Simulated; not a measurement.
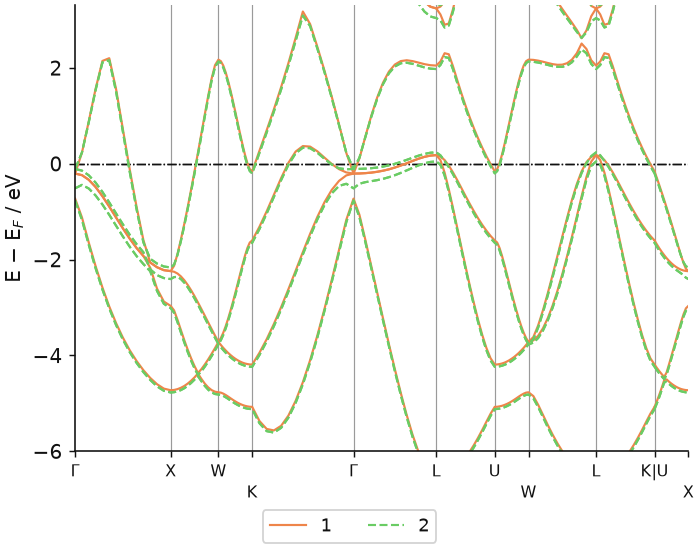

Band structures of rocksalt InAs, space group Fm-3m (No. 225), 2 atoms in the primitive cell (cubic a = 5.755 Å), by two methods on the same cell. Each is counted from its own Fermi level.

> Which curve is which? The methods: PBEsol, PBEsol+SOC.

1 is PBEsol; 2 is PBEsol+SOC. PBEsol gives a metal and PBEsol+SOC gives a metal. Spin-orbit coupling splits levels that are degenerate without it.

Settings. PBEsol: built-in PAW, no spin polarisation, no spin-orbit coupling, 8×8×8 k mesh, 420 eV cutoff, Fermi-Dirac smearing of 0.05 eV. PBEsol+SOC: built-in PAW, spin-orbit coupling, no magnetisation, 6×6×6 k mesh, 420 eV cutoff, Fermi-Dirac smearing of 0.05 eV.

Bands are joined in order of energy. The PAW data sets were made with another functional. The usual form of InAs is zincblende.

Time and hardware: of two timed runs behind this (inputs of 2 atoms), the shorter took 2.5 s of wall time and the longer 31 s, on 2 threads of Arm Neoverse V1. The hosts were shared, and the program was a development build.
